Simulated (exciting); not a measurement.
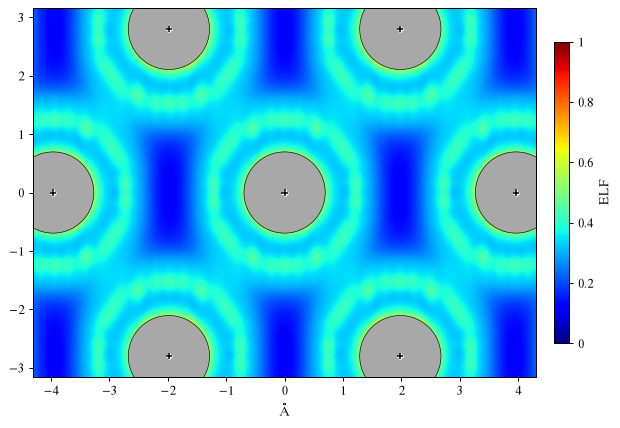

The electron localisation function on a plane through atoms (crosses mark nuclei in the plane; grey discs cover the cores).

Computed with exciting sodium, Kohn-Sham DFT of a periodic cell, PBE, all-electron LAPW+lo, shipped species files.

Candidates:
A. Mo, a = 3.17 Å, b = 3.17 Å, c = 3.17 Å, α = 90.00°, β = 90.00°, γ = 90.00°. Space group Im-3m; a cell that goes back to a database of computed crystals (as listed there, or changed since), not necessarily the ambient phase.
B. Bi, a = 3.96 Å, b = 3.96 Å, c = 3.96 Å, α = 90.00°, β = 90.00°, γ = 90.00°. Space group Im-3m; a cell that goes back to a database of computed crystals (as listed there, or changed since), not necessarily the ambient phase.
C. WC, a = 2.91 Å, b = 2.91 Å, c = 2.84 Å, α = 90.00°, β = 90.00°, γ = 120.00°. Space group P-6m2.

### Which candidate gave the map?

Candidate B: Bi on the (110) plane of the conventional cell, which holds Bi. Bi–Bi (3.43 Å): the ELF is about 0.35 at the midpoint.

Wall time of the runs: PBE band structure, 29 s; PBE single point (2 runs), 36 s to 7.3 min each. They ran on one thread of Arm Neoverse V1 or Arm Neoverse V2. Launch command: `OMP_NUM_THREADS=1 exciting_smp`. This isn't a like-for-like benchmark. The hosts were shared, so the times are rough.
